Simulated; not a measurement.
# Run report: Ta (charge +6), single-point calculation

The run: single-point calculation of Ta (Im-3m, 1 atom in the cell, total charge +6). Method and program: DFT, PBE, plane waves, PAW, no spin polarisation.

The structure derives from an entry of the Crystallography Open Database. Some settings of this run were made unusual or wrong on purpose. Figures and captions count atoms from 1; the log counts them from 0 in places.

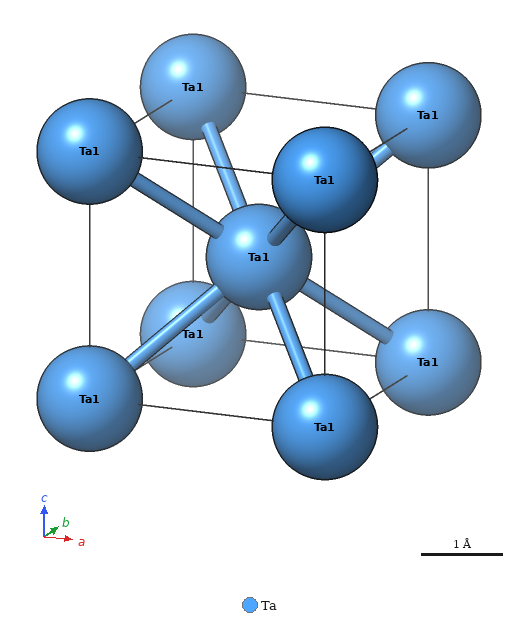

Fig. 1: The input geometry (ball-and-stick view of the cell 2 times as large as that of the calculation, set on its symmetry axes, seen slightly off an axis; atoms are numbered from 1 in the order of the input). An atom can appear more than once, as a periodic image.

### Input
```yaml
crystal:
  lattice:
    - [-1.5930190273, 1.5930190273, 1.5930190273]
    - [1.5930190273, -1.5930190273, 1.5930190273]
    - [1.5930190273, 1.5930190273, -1.5930190273]
  atoms:
    - { symbol: Ta, position: [0.0, 0.0, 0.0] }
basis:
  ecutwfc: 420
kpoints:
  mp_grid: { grid: [26, 26, 26] }
hamiltonian:
  xc: pbe
scf:
  occupations: { method: gaussian, width: 0.15 }
  max_iter: 60
output:
  forces: true
  eigenvalues: true
  stress: true
total_charge: 6
```

Hardware: 2 threads of Intel Xeon @ 2.50GHz (Skylake/Cascade Lake), 189 GiB of memory available, shared host.

Launch command:
```bash
dft run input.yaml --threads 2 --pin off --max-ram 5120MiB --backend cpu --events-out ev --progress --plain --runs-dir out
```

### What the program printed
```
Engine: dft, x86_64-unknown-linux-gnu
Pseudopotentials: kind: paw
Pseudopotential: Ta, paw, valence charge 13, recommended cutoff 420 eV (normal), Ta.paw
Functional definition: PBE
  parameter kappa = 0.804
  parameter beta = 0.06672455060314922
  exchange = pbe_x(kappa = kappa, mu = beta*pi^2/3)
  correlation = pbe_c(beta = beta)
Crystal: 1 atoms, lattice volume = 16.170 Å³
Basis set: ecut = 420 eV, 321 PW (Γ), exchange–correlation on 40×40×40 points (8 copies of the dense FFT grid, shifted against one another)
Bands: 8, of which v1, the nominal top of the filled ones, is band 4 counted from 1 (3 counted from 0)
Symmetry: 48 space group operations
Space group: Im-3m (ITA 229), of the structure as read, at distance tolerance 2.5e-5 Å
k-points: 511 of 17576
Non-local potential: Ta, projectors of the file, l = 0: 3, l = 1: 2, l = 2: 2, l = 3: 1
PAW form: soft (Blöchl's): semilocal exchange-correlation on the pseudo side does not see the compensation charge
PAW one-centre angular grid: Ta, 590 points (default); XC on 64 Gauss nodes
Initial density: superposition of atomic densities (neutral atoms scaled as one to the charged cell's electrons: chi_scale 0, normalization atom), corrected by the library's trained network
Initial wavefunctions: pseudopotential atomic-orbital guess
Functional: x = pbe(κ = 0.804, μ = 0.2195149727645171), c = pbe(β = 0.06672455060314922)
SCF iter   1: F=—  HF=-10036.891330 eV  |F-HF|=—  |Δ(HF+E_count)|=         —  Δρ=4.48e-1  dr2=2.89e1  ethr=1.77e-3  ⟨swp⟩=5.8  Hψ=32695  notcnv=0
preconditioner: auto → none  [metal: Δε(μ)=0.000 eV  Ē_g=41.122 eV  σ=0.150 eV  W_gap=0.00  n_scr=0 (ndim 8)  ℏωp=20.6 eV  f_vac=0.000  D(μ)=9.33/eV (n_scr^D=320)]
SCF iter   2: F=—  HF=-10022.251782 eV  |F-HF|=—  |Δ(HF+E_count)|=    1.46e1  Δρ=1.69e-1  dr2=4.54e0  ethr=1.77e-3  ⟨swp⟩=4.1  Hψ=16261  notcnv=0
SCF iter   3: F=—  HF=-10020.012691 eV  |F-HF|=—  |Δ(HF+E_count)|=    2.24e0  Δρ=1.86e-2  dr2=1.83e-2  ethr=1.77e-3  ⟨swp⟩=4.2  Hψ=13442  notcnv=0
SCF iter   4: F=—  HF=-10020.008587 eV  |F-HF|=—  |Δ(HF+E_count)|=   4.10e-3  Δρ=1.58e-3  dr2=3.44e-4  ethr=2.61e-4  ⟨swp⟩=3.0  Hψ=7428  notcnv=0
SCF iter   5: F=—  HF=-10020.008356 eV  |F-HF|=—  |Δ(HF+E_count)|=   2.30e-4  Δρ=1.30e-4  dr2=1.79e-6  ethr=4.92e-6  ⟨swp⟩=2.3  Hψ=5980  notcnv=0
SCF iter   6: F=—  HF=-10020.008347 eV  |F-HF|=—  |Δ(HF+E_count)|=   9.10e-6  Δρ=2.15e-5  dr2=1.93e-8  ethr=1.43e-9  ⟨swp⟩=8.1  Hψ=30064  notcnv=0
SCF iter   7: F=-10020.008347 eV  HF=-10020.008347 eV  |F-HF|=1.78e-10  |Δ(HF+E_count)|=   9.84e-9  Δρ=2.81e-6  dr2=2.95e-10  ethr=2.76e-10  ⟨swp⟩=1.3  Hψ=12280  notcnv=0
SCF 1 converged in 7 iterations: F = -10020.008347 eV  dr2 = 2.95e-10
  greatest PAW one-centre occupation: 1.001 electrons in one spin orbital (limit 2), on the Ta atom at site 0 (counted from 0), in its partial waves of l = 0
```

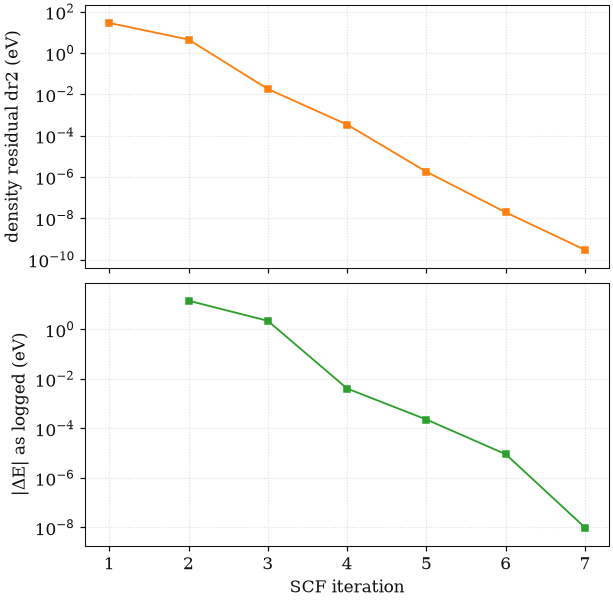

Fig. 2: Convergence of the self-consistent field: density residual dr2 and size of the energy change against the SCF iteration. The residual falls at every step.

```
SCF converged after 7 iterations
Free energy (F): -10020.008347 eV
Harris-Foulkes:  -10020.008347 eV  (|F-HF|=1.78e-10)
Internal energy: -10019.930419 eV  (E = F + TS)
E sigma→0 (E₀):  -10019.969383 eV
Entropy (-TS):   -0.077928 eV (-77.928 meV/atom)
Fermi energy:    -15.622720 eV
--- Per-component energies (eV) ---
  E_band       = -181.605362
  E_kinetic    = 231.769438
  E_local      = -466.588377  (includes V_loc(G=0)·N_el)
  E_nonlocal   = -1.487312
  E_hartree    = 132.390391
  E_xc         = -150.838856
  E_vxc        = -118.071886  (∫ρ·V_xc dr)
  E_paw        = -8375.327324  (= ΣΔE_a)
  E_vpaw       = -92.008151  (= ΣTr[D̂ρ^β])
  E_aug_tail   = 0.000131  (compensation charges beyond the density's cutoff)
  E_ewald      = -1389.848509
  E_smearing   = -0.077928  (= −TS)
  E_closure    = -0.000000  (closes the sum)
  E_deformation_potential = 182.810969  (in the stress; not in F)
  Σ components = -10020.008347   (vs F -10020.008347, Δ=0.00e0)
--- Forces (eV/Å), atoms counted from 1 ---
  atom   1  Ta    -0.00000000    -0.00000000     0.00000000
  max |Σ_I F_I| component: 2.98e-32 eV/Å
--- Stress (GPa, compression-positive) ---
      457.501623      -0.000000       0.000000
       -0.000000     457.501623      -0.000000
       -0.000000       0.000000     457.501623
  P = ⅓ Tr σ = 457.5016 GPa (4575.016 kbar)
--- Band table (eV; the first three rows and the last of 511) ---
  k-point 0: bands = ["-50.8856", "-15.5192", "-15.5192", "-15.5192", "18.4747", "22.5022", "22.5022", "22.5022"]
  k-point 1: bands = ["-50.8840", "-15.5342", "-15.5243", "-15.5192", "18.5435", "22.4754", "22.5071", "22.5621"]
  k-point 2: bands = ["-50.8794", "-15.5783", "-15.5392", "-15.5191", "18.7442", "22.3976", "22.5226", "22.7405"]
  k-point 510: bands = ["-50.6912", "-16.2351", "-16.2351", "-16.2351", "19.9971", "19.9971", "27.5269", "27.5269"]
```

### Outcome

```tsv
quantity	value
outcome	converged
space group (tolerance 0.01 Å)	Im-3m (229)
electrons treated	7
free energy	−10020.0083 eV
Fermi energy	−15.623 eV
gap on the k-point mesh	none (metallic)
pressure	457.50 GPa
largest force (length of the vector)	under 0.001 eV/Å
wall time	7.3 s (CPU time 13 s)
peak memory	0.38 GiB
```

### Diagnosis

This input holds a deliberate fault: a charge that the system can't hold (`total_charge`). So large a charge makes the cell unphysical, and its energy depends on the uniform background. The program still converged; that alone doesn't make its numbers results for the intended system. The cell is charged and computed with a neutralising background, so its energy and pressure depend on the cell and aren't those of a real crystal.
